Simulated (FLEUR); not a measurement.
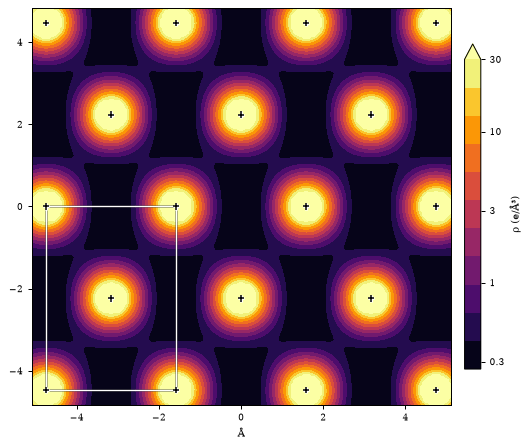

The electron density on a plane through atoms (crosses mark nuclei in the plane).

Computed with Kohn-Sham DFT of a periodic cell, r2SCAN, all-electron in FLEUR.

Candidates:
A. W, a = 3.16 Å, b = 3.16 Å, c = 3.16 Å, α = 90.00°, β = 90.00°, γ = 90.00°. Space group Im-3m.
B. MnRh, a = 3.04 Å, b = 3.04 Å, c = 3.04 Å, α = 90.00°, β = 90.00°, γ = 90.00°. Space group Pm-3m; spin-polarised.

> Which system is this?

Candidate A: W on the (110) plane of the conventional cell, which holds W. W–W (2.74 Å): the density is about 0.42 e/Å³ at the midpoint.

Time and hardware: of two timed runs behind this (r2SCAN band structure), the shorter needed 29 s of wall time and the longer 2.8 min, on one thread of Intel Xeon at 2.7 GHz. The hosts were shared with other jobs.
